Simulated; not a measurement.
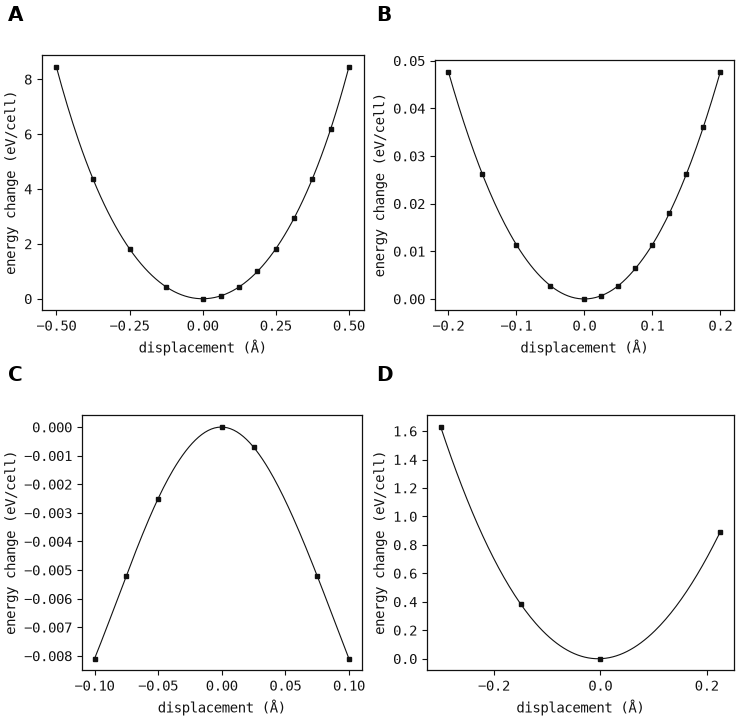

Each panel shows the energy change against displacement for one of these solids: BiTe, Fm-3m (No. 225), 33.9 Å³/atom, moved element Bi, direction [1.0, 0.0, 0.0]; GeSb₂Te₄, I-4m2 (No. 119), 30.7 Å³/atom, moved element Te, direction [0.0, -0.99967, -0.02568]; MoP₄, C2/c (No. 15), 15.9 Å³/atom, moved element P, direction [-0.24327, -0.17089, -0.95479]; Ti₄O₅, I4/m (No. 87), 9.8 Å³/atom, moved element O, direction [1.0, 0.0, 0.0].

How it was computed, with an electronic-structure code: all atoms of one element of a crystal moved along a line, all else fixed, by plane-wave density functional theory with PAW datasets, free energies less that of the undisturbed cell, pressure positive in compression; scalar-relativistic. Level: PBEsol, no spin polarisation.

### Match the panels to the solids.

A is Ti₄O₅ (energy change from 0.00 eV/cell to 8.45 eV/cell); B is BiTe (energy change from 0.0000 eV/cell to 0.0477 eV/cell); C is GeSb₂Te₄ (energy change from −0.0081 eV/cell to 0.0000 eV/cell); D is MoP₄ (energy change from 0.00 eV/cell to 1.63 eV/cell).

For BiTe, limits of the calculation: reference crystal is not relaxed.

For Ti₄O₅, limits of the calculation: atoms far too close at some points of the scan; no spin polarisation, a magnetic state may lie lower.

Run times: 29 of the runs behind this (PBEsol single point; inputs of 2 to 10 atoms) needed 4.4 to 78 s of wall time each (median 28 s), on 1 to 2 threads of various AMD EPYC and Intel Xeon processors. Launch command of the longest: `dft run input.yaml --threads 2 --pin off --max-ram 5120MiB --backend cpu --events-out ev --progress --plain --runs-dir out`. The hosts were shared, and the program was a development build.
